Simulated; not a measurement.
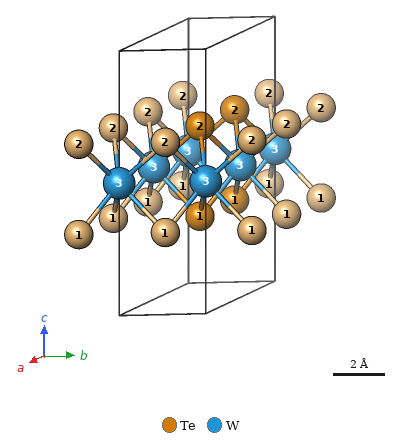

Fig. 1: The starting structure (ball-and-stick view of the 2 × 1 repeat of the cell, with the vacuum cut short, seen slightly off an axis; neighbours outside the cell are drawn fainter; atoms are numbered from 1 in the order of the input). An atom can appear more than once, as a periodic image. Near neighbours in the periodic cell (some may lie outside the picture): Te has 3 W at 2.68 Å; W has 6 Te at 2.68 Å.

# Geometry relaxation of WTe$_{2}$

WTe$_{2}$ (3 atoms in the cell), computed with DFT LDA+D3(BJ), scalar-relativistic, plane waves, PAW, PAW set soft_1, no spin polarisation.

The structure derives from a Materials Project entry. Figures and captions count atoms from 1; the log counts them from 0 in places.

Input
```yaml
crystal:
  lattice:
    - [3.4254657745, 0.0, 0.0]
    - [-1.7127328872, 2.9665403805, 0.0]
    - [0.0, 0.0, 17.2736120423]
  atoms:
    - { symbol: Te, position: [0.3333333333, 0.6666666667, 0.8951078653] }
    - { symbol: Te, position: [0.3333333333, 0.6666666667, 0.1048921347] }
    - { symbol: W, position: [0.0, 0.0, 0.0] }
basis:
  ecutwfc: 420
kpoints:
  mp_grid: { grid: [9, 9, 2] }
hamiltonian:
  xc: lda
  pseudopotentials: { kind: paw, paw: { folder: soft_1 } }
  dispersion: d3bj
scf:
  occupations: { method: gaussian, width: 0.02 }
output:
  forces: true
  stress: true
  eigenvalues: true
  write_density: true
  write_potential: true
  elf: true
  volumetric_format: npy
relax:
  adjacent_minimum: "off"
  f_tol: 0.005
  max_steps: 80
  cell: { stress_tol: 0.05 }
```

Run on 2 threads of Arm Neoverse N1, 98 GiB of memory available, shared host.

Command:
```bash
dft run input.yaml --threads 2 --pin off --max-ram 4096MiB --backend cpu --events-out ev --progress --plain --runs-dir out
```

The program's output
```
Warning: [file] the record states the generating functional pbe (its physics header spells it `PBE`), which answers neither for hamiltonian.xc's functional nor for the lda family's — results may be inconsistent (PPs are generated against a specific XC)
Warning: [file] the record states the generating functional pbe (its physics header spells it `PBE`), which answers neither for hamiltonian.xc's functional nor for the lda family's — results may be inconsistent (PPs are generated against a specific XC)
Warning: the engine holds no damping parameters fitted to this dispersion correction and functional, so the run takes those fitted to pbe (hamiltonian.dispersion, under Limitations)
Engine: dft, aarch64-unknown-linux-gnu
Pseudopotentials: kind: paw
Pseudopotential: Te, paw, valence charge 16, recommended cutoff 420 eV (normal), [file]
Pseudopotential: W, paw, valence charge 14, recommended cutoff 420 eV (normal), [file]
Functional definition: SPW92
  exchange = slater_x
  correlation = pw_c
Crystal: 3 atoms, lattice volume = 175.531 Å³
Basis set: ecut = 420 eV, 3429 PW (Γ)
Bands: 28, of which v1, the nominal top of the filled ones, is band 23 counted from 1 (22 counted from 0)
Symmetry: 12 space group operations
Space group: P-6m2 (ITA 187), of the structure as read, at distance tolerance 5.6e-5 Å
k-points: 24 of 162 (time reversal used)
Non-local potential: Te, projectors of the file, l = 0: 2, l = 1: 2, l = 2: 2, l = 3: 1
Non-local potential: W, projectors of the file, l = 0: 3, l = 1: 2, l = 2: 2, l = 3: 1
PAW form: soft (Blöchl's): semilocal exchange-correlation on the pseudo side does not see the compensation charge
PAW frozen core: Te, regenerated for the run's functional, and the local potential with it (the file was generated under x = pbe(κ = 0.804, μ = 0.2195149727645171), c = pbe(β = 0.06672455060314922))
PAW frozen core: W, regenerated for the run's functional, and the local potential with it (the file was generated under x = pbe(κ = 0.804, μ = 0.2195149727645171), c = pbe(β = 0.06672455060314922))
PAW one-centre angular grid: Te, 590 points (default); XC on 64 Gauss nodes
PAW one-centre angular grid: W, 590 points (default); XC on 64 Gauss nodes
Initial density: superposition of atomic densities (neutral atoms: chi_scale 0, normalization atom)
Initial wavefunctions: pseudopotential atomic-orbital guess
Functional: x = slater, c = lda
SCF iter   1: F=—  HF=-23787.202493 eV  |F-HF|=—  |Δ(HF+E_count)|=         —  Δρ=2.06e-2  dr2=3.55e0  ethr=3.10e-3  ⟨swp⟩=11.4  Hψ=3844  notcnv=0
preconditioner: auto → Resta (q_TF=auto, 2.183 Å⁻¹)  ε∞=3.2  [insulator: Δε(μ)=1.115 eV  Ē_g=7.991 eV  σ=0.020 eV  W_gap=1.00  n_scr=30 (ndim 8)  ℏωp=11.9 eV  f_vac=0.566  D(μ)=0.00/eV (n_scr^D=0)  ε∞_Penn≈3.2  vacuum switching on, ρ_ref=4.6e-3 e/Å³]
SCF iter   2: F=—  HF=-23786.779111 eV  |F-HF|=—  |Δ(HF+E_count)|=   4.23e-1  Δρ=1.75e-2  dr2=1.13e0  ethr=3.10e-3  ⟨swp⟩=3.2  Hψ=1233  notcnv=0  defer=24
SCF iter   3: F=—  HF=-23786.616467 eV  |F-HF|=—  |Δ(HF+E_count)|=   1.63e-1  Δρ=6.58e-3  dr2=1.48e-1  ethr=2.45e-3  ⟨swp⟩=2.8  Hψ=917  notcnv=0  defer=24
SCF iter   4: F=—  HF=-23786.582254 eV  |F-HF|=—  |Δ(HF+E_count)|=   3.42e-2  Δρ=1.78e-3  dr2=7.41e-3  ethr=3.21e-4  ⟨swp⟩=2.0  Hψ=1092  notcnv=0  defer=24
SCF iter   5: F=—  HF=-23786.580766 eV  |F-HF|=—  |Δ(HF+E_count)|=   1.49e-3  Δρ=3.86e-4  dr2=3.85e-4  ethr=1.61e-5  ⟨swp⟩=2.0  Hψ=953  notcnv=0  defer=24
SCF iter   6: F=—  HF=-23786.580810 eV  |F-HF|=—  |Δ(HF+E_count)|=   4.44e-5  Δρ=6.69e-5  dr2=2.73e-5  ethr=8.38e-7  ⟨swp⟩=2.0  Hψ=846  notcnv=0  defer=24
SCF iter   7: F=—  HF=-23786.580766 eV  |F-HF|=—  |Δ(HF+E_count)|=   4.47e-5  Δρ=1.63e-5  dr2=8.98e-7  ethr=5.94e-8  ⟨swp⟩=2.0  Hψ=860  notcnv=0  defer=24
iter 8 did not close the SCF: its close was put off until two iterations running show no level that it waits for move by more than its bar (scf_convergence_deferred on its scf_iter line)
SCF iter   8: F=-23786.580766 eV  HF=-23786.580766 eV  |F-HF|=9.65e-9  |Δ(HF+E_count)|=   3.00e-7  Δρ=3.77e-6  dr2=3.80e-8  ethr=2.17e-10  ⟨swp⟩=20.7  Hψ=6078  notcnv=0
iter 9 did not close the SCF: its close was put off until two iterations running show no level that it waits for move by more than its bar (scf_convergence_deferred on its scf_iter line)
SCF iter   9: F=-23786.580766 eV  HF=-23786.580766 eV  |F-HF|=2.82e-9  |Δ(HF+E_count)|=   1.77e-8  Δρ=1.33e-6  dr2=4.78e-9  ethr=8.25e-11  ⟨swp⟩=8.1  Hψ=4671  notcnv=0
SCF iter  10: F=-23786.580766 eV  HF=-23786.580766 eV  |F-HF|=1.06e-10  |Δ(HF+E_count)|=  7.13e-10  Δρ=3.48e-7  dr2=2.95e-10  ethr=1.04e-11  ⟨swp⟩=7.4  Hψ=4295  notcnv=0
SCF 1 converged in 10 iterations: F = -23786.580766 eV  dr2 = 2.95e-10
  greatest PAW one-centre occupation: 0.999 electrons in one spin orbital (limit 2), on the W atom at site 2 (counted from 0), in its partial waves of l = 0
relax step   1: F+E_penalty+E_count = -23786.58076603 eV  Δ(F+E_penalty+E_count) = +0.000e0 eV  max|allowed force component| = 1.072e-3 eV/Å  Δτ_max = 0.0000 Å  P = -0.008 GPa  Ω = 175.531 Å³  (10 SCF iters, dr2 threshold 1.00e-7 eV, accepted)
Initial density: handed on by an earlier stage of this run
Initial wavefunctions: pseudopotential atomic-orbital guess (no wavefunctions were taken with the density)
iter 1 solved again at ethr=5.39e-7 eV; its pass at ethr=3.10e-3 eV (dr2=2.48e-4 eV) is discarded
SCF iter   1: F=—  HF=-23786.580817 eV  |F-HF|=—  |Δ(HF+E_count)|=         —  Δρ=1.89e-6  dr2=1.07e-8  ethr=5.39e-7  ⟨swp⟩=4.0  Hψ=5843  notcnv=0
eigensolver tolerance schedule: the retry pair's looser diagonalisation over-reported the residual by 23248.20 of it (diagonalisation noise at an unbounded share of the residual, at the tolerance the schedule requests for it); recorded, not acted on — ethr = c·dr2/N_el stays at c = 1.0e-1
preconditioner: auto → Resta (q_TF=auto, 2.183 Å⁻¹)  ε∞=3.3  [insulator: Δε(μ)=1.396 eV  Ē_g=7.865 eV  σ=0.020 eV  W_gap=1.00  n_scr=30 (ndim 8)  ℏωp=11.9 eV  f_vac=0.573  D(μ)=0.00/eV (n_scr^D=0)  ε∞_Penn≈3.3  vacuum switching on, ρ_ref=4.5e-3 e/Å³]
SCF iter   2: F=—  HF=-23786.580766 eV  |F-HF|=—  |Δ(HF+E_count)|=   5.13e-5  Δρ=1.47e-6  dr2=6.02e-9  ethr=2.32e-11  ⟨swp⟩=5.0  Hψ=1754  notcnv=0
SCF iter   3: F=—  HF=-23786.580766 eV  |F-HF|=—  |Δ(HF+E_count)|=   1.34e-9  Δρ=6.80e-7  dr2=1.37e-9  ethr=1.31e-11  ⟨swp⟩=2.0  Hψ=728  notcnv=0
SCF iter   4: F=—  HF=-23786.580766 eV  |F-HF|=—  |Δ(HF+E_count)|=  1.96e-10  Δρ=4.95e-7  dr2=6.33e-10  ethr=2.98e-12  ⟨swp⟩=2.0  Hψ=806  notcnv=0
SCF iter   5: F=—  HF=-23786.580766 eV  |F-HF|=—  |Δ(HF+E_count)|=  1.31e-10  Δρ=1.38e-7  dr2=4.46e-11  ethr=1.38e-12  ⟨swp⟩=2.2  Hψ=1233  notcnv=0
SCF iter   6: F=—  HF=-23786.580766 eV  |F-HF|=—  |Δ(HF+E_count)|=  3.64e-12  Δρ=1.07e-7  dr2=3.09e-11  ethr=1.00e-12  ⟨swp⟩=8.1  Hψ=3506  notcnv=0
SCF iter   7: F=-23786.580766 eV  HF=-23786.580766 eV  |F-HF|=7.28e-12  |Δ(HF+E_count)|=  1.09e-11  Δρ=8.48e-8  dr2=1.97e-11  ethr=1.00e-12  ⟨swp⟩=6.0  Hψ=2735  notcnv=0
SCF 2 converged in 7 iterations: F = -23786.580766 eV  dr2 = 1.97e-11
relax step   2: F+E_penalty+E_count = -23786.58076603 eV  Δ(F+E_penalty+E_count) = -1.310e-10 eV  max|allowed force component| = 1.073e-3 eV/Å  Δτ_max = 0.0000 Å  P = -0.008 GPa  Ω = 175.531 Å³  stress off target by 1.73e-2 GPa  SCF on the basis re-selected at this cell (its energy is not comparable with the rows above)  (7 SCF iters)
```

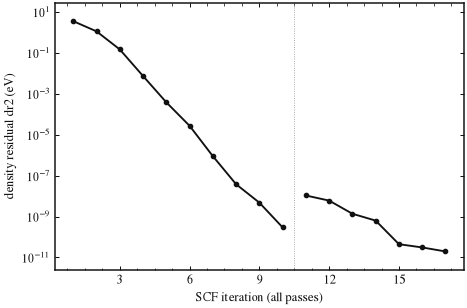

Fig. 2: Convergence of the self-consistent field: density residual dr2 against the SCF iteration. The dotted lines part the SCF passes of the relaxation: geometry steps, rejected trials and re-solves on a re-selected basis. The passes take 10 and 7 iterations.

```
basis re-selected at this cell: Δ(F+E_penalty+E_count) = -1.310e-10 eV, ΔP = +0.000 GPa vs the last step (what re-selecting the basis moved, of the pressure what is left beyond the Pulay correction that the steps carried, after the strain that the cell walked since its last selection, with what the two solves' SCF thresholds leave and, on support functions, any second-order correction that the steps lacked; it is no measure of the basis error at this ecutwfc). This SCF's stress stands 1.73e-2 GPa from its target on what of the cell is left free (relax.cell.stress_tol is 5.00e-2 GPa) and its largest allowed force component is 1.07e-3 eV/Å (relax.f_tol is 5.00e-3 eV/Å): within both
WARN: The output density's exchange-correlation potential varies sharply where the density is thin. Do not read a vacuum level from v_tot or v_xc, or from such a field of the output density. On a cell that repeats whose density bears no net charge and no dipole along the vacuum's axis use v_es (v_loc + v_h of the components); under efield.dipole_correction with no amplitude use v_es + v_field, which holds any external_charges[].barrier, or the levels of the report's work_function block, which leave it out; under a non-zero efield.amplitude the vacuum is tilted and has no level; on a cell that repeats and bears such a dipole with no correction it is tilted too, and efield.dipole_correction with no amplitude gives each side of its ramp a level where efield: is served; in a cell that repeats whose density bears a net charge (total_charge, or a fill off its count) it is curved and has none; of a slab under crystal.periodic whose density bears no net charge use v_es, which has a level on each side, short of where the two are joined; of another it falls or rises all the way out and has none; of a slab beside external_charges read slab_vacuum_level instead, which it has where they leave it neutral. The grid or the basis barely resolves most such structure, and the values can differ between equally converged runs; as a rule a tighter scf.convergence.dr2_threshold does not remove it. Where the density itself ripples (under the LDA too) a higher basis.ecutwfc lessens it. The files hold the spikes' plane waves up to the density's cutoff. Files: v_tot_of_output_density and the like, and their columns of v_z.tsv (output.write_potential); v_xc_of_output_density and the like, and their columns of v_comp_z.tsv (output.write_potential_components). Measured: with its Gaussian average of σ = 0.25 Å subtracted twice, the exchange-correlation potential is over 0.1 eV at 2 of the grid points where the equally averaged density (valence and model cores) is under 1e-3 e/Å³, and 0.101 eV at the most among them, at an averaged density of 7.2e-7 e/Å³. The input density's (outcome.potential() and, of a run that writes arrays, v_tot and v_xc) is over 0.1 eV, so measured, at 2 points of its own thin density, 0.101 eV at the most. See output.write_potential in the manual, Limitations
SCF converged after 7 iterations
Free energy (F): -23786.580766 eV
Harris-Foulkes:  -23786.580766 eV  (|F-HF|=7.28e-12)
Internal energy: -23786.580766 eV  (E = F + TS)
E sigma→0 (E₀):  -23786.580766 eV
Fermi energy:    3.184564 eV
--- Per-component energies (eV) ---
  E_band       = -1074.170948
  E_kinetic    = 775.086459
  E_local      = -28539.063770  (includes V_loc(G=0)·N_el)
  E_nonlocal   = 125.907192
  E_hartree    = 13985.702923
  E_xc         = -511.400015
  E_vxc        = -438.771292  (∫ρ·V_xc dr)
  E_paw        = -17364.929408  (= ΣΔE_a)
  E_vpaw       = -968.735932  (= ΣTr[D̂ρ^β])
  E_aug_tail   = 0.000297  (compensation charges beyond the density's cutoff)
  E_ewald      = 7741.708561
  E_disp       = -1.233538  (pairwise vdW)
  E_core_change = 1.640534  (= ΣΔE_core)
  E_smearing   = -0.000000  (= −TS)
  E_closure    = -0.000000  (closes the sum)
  Σ components = -23786.580766   (vs F -23786.580766, Δ=0.00e0)
--- Forces (eV/Å), atoms counted from 1 ---
  atom   1  Te     0.00000000    -0.00000000    -0.00107307
  atom   2  Te     0.00000000     0.00000000     0.00107307
  atom   3  W     -0.00000000     0.00000000     0.00000000
  max |Σ_I F_I| component: 9.71e-17 eV/Å
--- Stress (GPa, compression-positive) ---
       -0.004032      -0.000000      -0.000000
       -0.000000      -0.004032       0.000000
       -0.000000       0.000000      -0.017318
  P = ⅓ Tr σ = -0.0085 GPa (-0.085 kbar)
--- Band table (eV; the first three rows and the last of 24) ---
  k-point 0: bands = ["-71.2012", "-35.4949", "-35.3892", "-35.3892", "-34.0048", "-34.0048", "-33.9893", "-33.9893", "-33.9404", "-33.9404", "-33.9355", "-33.9261", "-33.9208", "-33.9208", "-11.0216", "-9.8066", "-3.4445", "0.2230", "0.7509", "0.7509", "1.7113", "1.7430", "1.7430", "6.0084", "6.0084", "6.3102", "6.3102", "6.5251"]
  k-point 1: bands = ["-71.2012", "-35.4949", "-35.3892", "-35.3892", "-34.0048", "-34.0048", "-33.9893", "-33.9893", "-33.9404", "-33.9404", "-33.9355", "-33.9261", "-33.9208", "-33.9208", "-11.0216", "-9.8066", "-3.4445", "0.2230", "0.7509", "0.7509", "1.7114", "1.7430", "1.7430", "6.0084", "6.0084", "6.3102", "6.3102", "6.6200"]
  k-point 2: bands = ["-71.2006", "-35.4981", "-35.4048", "-35.3939", "-34.0016", "-34.0014", "-33.9911", "-33.9872", "-33.9408", "-33.9375", "-33.9344", "-33.9242", "-33.9221", "-33.9192", "-10.8189", "-9.6738", "-3.2134", "0.0031", "0.2697", "0.9235", "1.4698", "1.6809", "1.7239", "5.2407", "5.3781", "5.9138", "6.2037", "6.8640"]
  k-point 23: bands = ["-71.1950", "-35.5247", "-35.4960", "-35.4779", "-33.9895", "-33.9877", "-33.9846", "-33.9716", "-33.9489", "-33.9485", "-33.9083", "-33.9078", "-33.9057", "-33.8933", "-8.1046", "-7.9660", "-2.7694", "-2.5922", "-1.8325", "-0.9262", "-0.6968", "0.5047", "2.4870", "3.8826", "4.4872", "5.6749", "6.7390", "7.4918"]
--- Relaxed structure (1 steps of the walk, 1 accepted, 1 SCFs on fresh bases) ---
  F+E_penalty+E_count = -23786.58076603 eV   max|allowed force component| = 1.073e-3 eV/Å   (the final SCF, on the basis selected at the relaxed cell)
  cell:  # Å, volume = 175.5307 Å³
    - [3.42546577449357, -2.8867426660779665e-11, 0.0]
    - [-1.7127328872217848, 2.9665403805200024, 0.0]
    - [0.0, 0.0, 17.2736120423]
  atoms:
    - { symbol: Te, position: [0.3333333333333333, 0.6666666666666666, 0.8951078653000002] }
    - { symbol: Te, position: [0.3333333333333333, 0.6666666666666666, 0.10489213470000003] }
    - { symbol: W, position: [0.0, -2.8783559898885975e-17, 0.0] }
```

Trajectory as extended XYZ (Å, eV, eV/Å), 2 frames, from step=1 to step=2
```
3
Lattice="3.4255 0.0000 0.0000 -1.7127 2.9665 0.0000 0.0000 0.0000 17.2736" Properties=species:S:1:pos:R:3:forces:R:3 step=1 energy=-23786.58077 pressure_GPa=-0.01
Te    0.0000    1.9777   15.4617    0.0000   0.0000  -0.0011
Te    0.0000    1.9777    1.8119    0.0000   0.0000   0.0011
W     0.0000    0.0000    0.0000    0.0000   0.0000   0.0000
3
Lattice="3.4255 0.0000 0.0000 -1.7127 2.9665 0.0000 0.0000 0.0000 17.2736" Properties=species:S:1:pos:R:3:forces:R:3 step=2 energy=-23786.58077 pressure_GPa=-0.01
Te    0.0000    1.9777   15.4617    0.0000   0.0000  -0.0011
Te    0.0000    1.9777    1.8119    0.0000   0.0000   0.0011
W     0.0000    0.0000    0.0000    0.0000   0.0000   0.0000
```

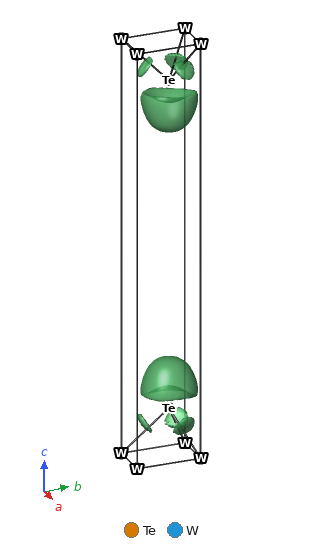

Fig. 3: Isosurface of the ELF at 0.6 (green), seen slightly off an axis. Only the valence region is drawn (cores and ρ < 0.01 e/Å³ removed). Sticks mark near contacts. The outline is the cell set on symmetry axes. Profiles from the grid: Te–W (2.68 Å): the ELF is about 0.55 at the midpoint. In a PAW calculation such maps are meaningful between the atoms, not at the nuclei.

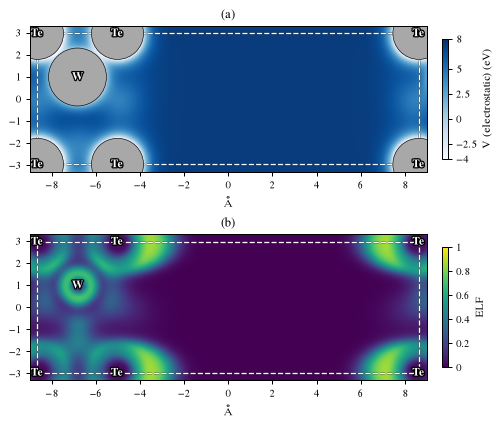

Fig. 4: (a) electrostatic potential energy of an electron; (b) ELF on the (110) plane of the conventional cell. Grey discs, where drawn, cover atomic cores. Te–W (2.68 Å): the ELF is about 0.55 at the midpoint. The strong features right at W lie inside the PAW spheres (semicore, d or f shells) and say nothing about bonding. Outside the cores the potential energy rises away from the atoms and is highest about 3.2 Å from the nearest atoms; outside the discs it spans about 11 eV, and its zero is arbitrary.

Summary

- outcome: converged
- space group (tolerance 0.01 Å): P-6m2 (187)
- electrons treated: 46
- free energy: −23786.5808 eV
- Fermi energy: 3.185 eV
- gap on the k-point mesh: 1.40 eV
- pressure: −0.01 GPa
- final volume: 175.53 Å³
- largest force (length of the vector) at the end: 0.001 eV/Å
- final cell: a = 3.425 Å, b = 3.425 Å, c = 17.274 Å, α = 90.00°, β = 90.00°, γ = 120.00°
- wall time: 24 s (CPU time 47 s)
- peak memory: 0.42 GiB

Remarks

Notes on the run: the PAW datasets were made with another functional; the exchange-correlation potential is rough where the density is thin; the dispersion correction has no parameters fitted for this combination and takes those fitted for PBE. Spin–orbit coupling is left out, which matters for W.
